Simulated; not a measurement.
**Geometry relaxation, with input and output: Al$_{2}$In$_{5}$GaN$_{8}$ (part 3 of 3)**

Al$_{2}$In$_{5}$GaN$_{8}$ (I-4m2, 16 atoms in the cell); DFT PBEsol, scalar-relativistic, plane waves, PAW, no spin polarisation; cutoff 420 eV, 8×8×8 k-mesh, Gaussian smearing of 0.01 eV. The structure derives from a Materials Project entry. It belongs to a series of runs on one base structure; here: 5 of 6 Ga sites taken by In, cell and atoms relaxed.

Geometry of the input (Å; fractional positions):
```
-4.7668  4.7668  0.0000
0.0000  4.7668  -4.7668
-4.7668  0.0000  -4.7668
Al 0.5000  0.5000  0.5000
Al 0.0000  0.0000  0.0000
In 0.0000  0.5000  0.5000
In 0.5000  -0.0000  0.0000
In 0.5000  0.5000  0.0000
In 0.0000  -0.0000  0.5000
Ga 0.5000  -0.0000  0.5000
In 0.0000  0.5000  -0.0000
N  0.6160  0.1519  0.6160
N  0.1160  0.6519  0.1160
N  0.6160  0.6160  0.6160
N  0.1160  0.1160  0.1160
N  0.1519  0.6160  0.6160
N  0.6519  0.1160  0.1160
N  0.6160  0.6160  0.1519
N  0.1160  0.1160  0.6519
```

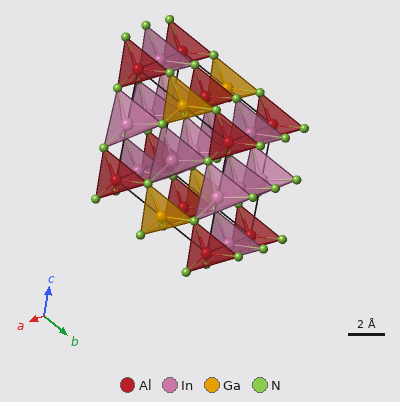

**Figure 1.** The geometry at step 4 of the log (polyhedral view of the reduced cell, seen slightly off an axis; polyhedra are completed across the faces of the cell).

**Output, continued**
```
  k-point 58: bands = ["-5.6916", "-5.6715", "-5.4461", "-5.4461", "-5.4057", "-5.2914", "-5.2914", "-5.1986", "-4.2650", "-4.2201", "-4.2201", "-4.1860", "-4.1308", "-4.0263", "-3.9849", "-3.9849", "-3.9277", "-3.9277", "-3.9071", "-3.8945", "-3.8789", "-3.8537", "-3.8537", "-3.8474", "-3.7474", "-3.7474", "-3.7244", "-3.7083", "-3.6601", "-3.6490", "-3.4859", "-3.4716", "-2.7031", "-2.7031", "-2.6025", "-2.4364", "-1.7800", "-1.7800", "3.7462", "4.1061", "4.4296", "4.4296", "4.7643", "4.8230", "5.2401", "5.7941", "5.9648", "5.9648", "6.1847", "6.2601", "6.2601", "6.3798", "6.4021", "6.6210", "7.4101", "7.4101", "7.9863", "7.9863", "8.2550", "8.2550", "8.2598", "8.8839", "12.5050", "12.5750", "13.6455", "14.0321", "14.0321", "14.6872", "14.6872", "14.9310", "14.9465", "15.4235", "16.0131", "16.0725", "16.2413", "16.5791", "16.5791", "17.4420"]
--- Relaxed structure (6 steps of the walk, 6 accepted, 1 SCFs on fresh bases) ---
  F+E_penalty+E_count = -35453.12697924 eV   max|allowed force component| = 5.700e-3 eV/Å   (the final SCF, on the basis selected at the relaxed cell)
  cell:  # Å, volume = 216.9604 Å³
    - [-4.788507084451719, 4.759651410152461, -1.2228893144895476e-33]
    - [-1.1158864752041344e-32, 4.759651410152461, -4.759651410152461]
    - [-4.788507084451719, 1.115886477863595e-32, -4.759651410152461]
  atoms:
    - { symbol: Al, position: [0.49897678233867115, 0.5010232176613288, 0.49897678233867115] }
    - { symbol: Al, position: [0.0010232176613288865, -0.0010232176613288865, 0.0010232176613288865] }
    - { symbol: In, position: [-0.00022356037336213053, 0.49977643962663787, 0.5002235603733621] }
    - { symbol: In, position: [0.5002235603733621, 0.00022356037336213064, -0.00022356037336213042] }
    - { symbol: In, position: [0.5002235603733621, 0.49977643962663787, -0.00022356037336213053] }
    - { symbol: In, position: [-0.00022356037336213053, 0.00022356037336213053, 0.5002235603733621] }
    - { symbol: Ga, position: [0.5, 0.0, 0.5] }
    - { symbol: In, position: [0.0, 0.5, 0.0] }
    - { symbol: N, position: [0.6077532560227218, 0.14767581076415814, 0.6077532560227218] }
    - { symbol: N, position: [0.114877324921215, 0.6555429417381269, 0.114877324921215] }
    - { symbol: N, position: [0.6077532560227219, 0.6368176771903987, 0.6077532560227218] }
    - { symbol: N, position: [0.114877324921215, 0.11470240841944301, 0.114877324921215] }
    - { symbol: N, position: [0.15554294173812688, 0.6148773249212149, 0.6147024084194432] }
    - { symbol: N, position: [0.6476758107641583, 0.10775325602272169, 0.1368176771903984] }
    - { symbol: N, position: [0.6147024084194432, 0.6148773249212149, 0.15554294173812694] }
    - { symbol: N, position: [0.1368176771903984, 0.10775325602272168, 0.6476758107641583] }
```

**Trajectory as extended XYZ (Å, eV, eV/Å), 7 frames, from step=1 to step=7**
```
16
Lattice="-4.7668 4.7668 0.0000 0.0000 4.7668 -4.7668 -4.7668 0.0000 -4.7668" Properties=species:S:1:pos:R:3:forces:R:3 step=1 energy=-35452.68797 pressure_GPa=1.34
Al   -4.7668    4.7668   -4.7668    0.3104   0.0000   0.0000
Al    0.0000    0.0000    0.0000   -0.3104   0.0000   0.0000
In   -2.3834    2.3834   -4.7668    0.0000   0.2143   0.0000
In   -2.3834    2.3834    0.0000    0.0000  -0.2143   0.0000
In   -2.3834    4.7668   -2.3834    0.0000   0.0000  -0.2143
In   -2.3834    0.0000   -2.3834    0.0000   0.0000   0.2143
Ga   -4.7668    2.3834   -2.3834    0.0000   0.0000   0.0000
In    0.0000    2.3834   -2.3834    0.0000   0.0000   0.0000
N    -5.8732    3.6605   -3.6605    1.1978  -0.8443   0.8443
N    -1.1063    3.6605   -3.6605    0.2805   0.2851  -0.2851
N    -5.8732    5.8732   -5.8732    1.1978   0.8443  -0.8443
N    -1.1063    1.1063   -1.1063    0.2805  -0.2851   0.2851
N    -3.6605    3.6605   -5.8732   -0.2805   0.2851   0.2851
N    -3.6605    3.6605   -1.1063   -1.1978  -0.8443  -0.8443
N    -3.6605    5.8732   -3.6605   -0.2805  -0.2851  -0.2851
N    -3.6605    1.1063   -3.6605   -1.1978   0.8443   0.8443
16
Lattice="-4.8059 4.7667 0.0000 0.0000 4.7667 -4.7667 -4.8059 0.0000 -4.7667" Properties=species:S:1:pos:R:3:forces:R:3 step=2 energy=-35453.06757 pressure_GPa=-0.89
Al   -4.8034    4.7667   -4.7667    0.3203   0.0000   0.0000
Al   -0.0024    0.0000    0.0000   -0.3203   0.0000   0.0000
In   -2.4029    2.3780   -4.7667    0.0000   0.0858   0.0000
In   -2.4029    2.3887    0.0000    0.0000  -0.0858   0.0000
In   -2.4029    4.7667   -2.3780    0.0000   0.0000  -0.0858
In   -2.4029    0.0000   -2.3887    0.0000   0.0000   0.0858
Ga   -4.8059    2.3833   -2.3833    0.0000   0.0000   0.0000
In    0.0000    2.3833   -2.3833    0.0000   0.0000   0.0000
N    -5.8566    3.6250   -3.6250    0.2363  -0.3897   0.3897
N    -1.1106    3.6690   -3.6690    0.0819   0.0666  -0.0666
N    -5.8566    5.9084   -5.9084    0.2363   0.3897  -0.3897
N    -1.1106    1.0977   -1.0977    0.0819  -0.0666   0.0666
N    -3.6952    3.6690   -5.8644   -0.0819   0.0666   0.0666
N    -3.7552    3.6250   -1.1417   -0.2363  -0.3897  -0.3897
N    -3.6952    5.8644   -3.6690   -0.0819  -0.0666  -0.0666
N    -3.7552    1.1417   -3.6250   -0.2363   0.3897   0.3897
16
Lattice="-4.7910 4.7472 0.0000 0.0000 4.7472 -4.7472 -4.7910 0.0000 -4.7472" Properties=species:S:1:pos:R:3:forces:R:3 step=3 energy=-35453.12009 pressure_GPa=0.71
Al   -4.7859    4.7472   -4.7472    0.1899   0.0000   0.0000
Al   -0.0051    0.0000    0.0000   -0.1899   0.0000   0.0000
In   -2.3955    2.3688   -4.7472    0.0000  -0.0108   0.0000
In   -2.3955    2.3784    0.0000    0.0000   0.0108   0.0000
In   -2.3955    4.7472   -2.3688    0.0000   0.0000   0.0108
In   -2.3955    0.0000   -2.3784    0.0000   0.0000  -0.0108
Ga   -4.7910    2.3736   -2.3736    0.0000   0.0000   0.0000
In    0.0000    2.3736   -2.3736    0.0000   0.0000   0.0000
N    -5.8128    3.5830   -3.5830   -0.1545   0.0673  -0.0673
N    -1.1055    3.6554   -3.6554    0.0628   0.0424  -0.0424
N    -5.8128    5.9114   -5.9114   -0.1545  -0.0673   0.0673
N    -1.1055    1.0918   -1.0918    0.0628  -0.0424   0.0424
N    -3.6855    3.6554   -5.8390   -0.0628   0.0424   0.0424
N    -3.7692    3.5830   -1.1642    0.1545   0.0673   0.0673
N    -3.6855    5.8390   -3.6554   -0.0628  -0.0424  -0.0424
N    -3.7692    1.1642   -3.5830    0.1545  -0.0673  -0.0673
16
Lattice="-4.7905 4.7594 0.0000 0.0000 4.7594 -4.7594 -4.7905 0.0000 -4.7594" Properties=species:S:1:pos:R:3:forces:R:3 step=4 energy=-35453.12507 pressure_GPa=-0.05
Al   -4.7818    4.7594   -4.7594    0.0589   0.0000   0.0000
Al   -0.0087    0.0000    0.0000   -0.0589   0.0000   0.0000
In   -2.3952    2.3788   -4.7594    0.0000  -0.0503   0.0000
In   -2.3952    2.3806    0.0000    0.0000   0.0503   0.0000
In   -2.3952    4.7594   -2.3788    0.0000   0.0000   0.0503
In   -2.3952    0.0000   -2.3806    0.0000   0.0000  -0.0503
Ga   -4.7905    2.3797   -2.3797    0.0000   0.0000   0.0000
In    0.0000    2.3797   -2.3797    0.0000   0.0000   0.0000
N    -5.8209    3.5969   -3.5969   -0.0325  -0.0236   0.0236
N    -1.1026    3.6658   -3.6658    0.0368   0.0184  -0.0184
N    -5.8209    5.9220   -5.9220   -0.0325   0.0236  -0.0236
N    -1.1026    1.0936   -1.0936    0.0368  -0.0184   0.0184
N    -3.6878    3.6658   -5.8531   -0.0368   0.0184   0.0184
N    -3.7601    3.5969   -1.1625    0.0325  -0.0236  -0.0236
N    -3.6878    5.8531   -3.6658   -0.0368  -0.0184  -0.0184
N    -3.7601    1.1625   -3.5969    0.0325   0.0236   0.0236
16
Lattice="-4.7889 4.7593 0.0000 0.0000 4.7593 -4.7593 -4.7889 0.0000 -4.7593" Properties=species:S:1:pos:R:3:forces:R:3 step=5 energy=-35453.12598 pressure_GPa=0.02
Al   -4.7801    4.7593   -4.7593    0.0092   0.0000   0.0000
Al   -0.0088    0.0000    0.0000   -0.0092   0.0000   0.0000
In   -2.3944    2.3784   -4.7593    0.0000  -0.0154   0.0000
In   -2.3944    2.3809    0.0000    0.0000   0.0154   0.0000
In   -2.3944    4.7593   -2.3784    0.0000   0.0000   0.0154
In   -2.3944    0.0000   -2.3809    0.0000   0.0000  -0.0154
Ga   -4.7889    2.3796   -2.3796    0.0000   0.0000   0.0000
In    0.0000    2.3796   -2.3796    0.0000   0.0000   0.0000
N    -5.8211    3.5953   -3.5953   -0.0066  -0.0044   0.0044
N    -1.0997    3.6669   -3.6669   -0.0013  -0.0021   0.0021
N    -5.8211    5.9233   -5.9233   -0.0066   0.0044  -0.0044
N    -1.0997    1.0924   -1.0924   -0.0013   0.0021  -0.0021
N    -3.6892    3.6669   -5.8517    0.0013  -0.0021  -0.0021
N    -3.7566    3.5953   -1.1640    0.0066  -0.0044  -0.0044
N    -3.6892    5.8517   -3.6669    0.0013   0.0021   0.0021
N    -3.7566    1.1640   -3.5953    0.0066   0.0044   0.0044
16
Lattice="-4.7885 4.7597 0.0000 0.0000 4.7597 -4.7597 -4.7885 0.0000 -4.7597" Properties=species:S:1:pos:R:3:forces:R:3 step=6 energy=-35453.12599 pressure_GPa=0.00
Al   -4.7787    4.7597   -4.7597    0.0057   0.0000   0.0000
Al   -0.0098    0.0000    0.0000   -0.0057   0.0000   0.0000
In   -2.3943    2.3777   -4.7597    0.0000  -0.0052   0.0000
In   -2.3943    2.3820    0.0000    0.0000   0.0052   0.0000
In   -2.3943    4.7597   -2.3777    0.0000   0.0000   0.0052
In   -2.3943    0.0000   -2.3820    0.0000   0.0000  -0.0052
Ga   -4.7885    2.3798   -2.3798    0.0000   0.0000   0.0000
In    0.0000    2.3798   -2.3798    0.0000   0.0000   0.0000
N    -5.8205    3.5956   -3.5956   -0.0011  -0.0008   0.0008
N    -1.1002    3.6669   -3.6669    0.0002  -0.0005   0.0005
N    -5.8205    5.9237   -5.9237   -0.0011   0.0008  -0.0008
N    -1.1002    1.0927   -1.0927    0.0002   0.0005  -0.0005
N    -3.6883    3.6669   -5.8524   -0.0002  -0.0005  -0.0005
N    -3.7566    3.5956   -1.1641    0.0011  -0.0008  -0.0008
N    -3.6883    5.8524   -3.6669   -0.0002   0.0005   0.0005
N    -3.7566    1.1641   -3.5956    0.0011   0.0008   0.0008
16
Lattice="-4.7885 4.7597 0.0000 0.0000 4.7597 -4.7597 -4.7885 0.0000 -4.7597" Properties=species:S:1:pos:R:3:forces:R:3 step=7 energy=-35453.12698 pressure_GPa=0.01
Al   -4.7787    4.7597   -4.7597    0.0057   0.0000   0.0000
Al   -0.0098    0.0000    0.0000   -0.0057   0.0000   0.0000
In   -2.3943    2.3777   -4.7597    0.0000  -0.0052   0.0000
In   -2.3943    2.3820    0.0000    0.0000   0.0052   0.0000
In   -2.3943    4.7597   -2.3777    0.0000   0.0000   0.0052
In   -2.3943    0.0000   -2.3820    0.0000   0.0000  -0.0052
Ga   -4.7885    2.3798   -2.3798    0.0000   0.0000   0.0000
In    0.0000    2.3798   -2.3798    0.0000   0.0000   0.0000
N    -5.8205    3.5956   -3.5956   -0.0011  -0.0008   0.0008
N    -1.1002    3.6669   -3.6669    0.0002  -0.0005   0.0005
N    -5.8205    5.9237   -5.9237   -0.0011   0.0008  -0.0008
N    -1.1002    1.0927   -1.0927    0.0002   0.0005  -0.0005
N    -3.6883    3.6669   -5.8524   -0.0002  -0.0005  -0.0005
N    -3.7566    3.5956   -1.1641    0.0011  -0.0008  -0.0008
N    -3.6883    5.8524   -3.6669   -0.0002   0.0005   0.0005
N    -3.7566    1.1641   -3.5956    0.0011   0.0008   0.0008
```

**Summary**

```json
{"quantity": "outcome", "value": "converged"}
{"quantity": "space group (tolerance 0.01 Å)", "value": "I-4m2 (119)"}
{"quantity": "electrons treated", "value": "124"}
{"quantity": "free energy", "value": "−35453.1270 eV"}
{"quantity": "Fermi energy", "value": "9.342 eV"}
{"quantity": "gap on the k-point mesh", "value": "0.61 eV"}
{"quantity": "pressure", "value": "0.01 GPa"}
{"quantity": "final volume", "value": "216.96 Å³"}
{"quantity": "largest force (length of the vector) at the end", "value": "0.006 eV/Å"}
{"quantity": "final cell", "value": "a = 6.752 Å, b = 6.731 Å, c = 6.752 Å, α = 60.10°, β = 59.80°, γ = 60.10°"}
{"quantity": "wall time", "value": "6.4 min (CPU time 13 min)"}
{"quantity": "peak memory", "value": "1.1 GiB"}
```

Hardware: 2 threads of virtual AMD Turin (Zen 5). The host was shared, and the program was a development build.
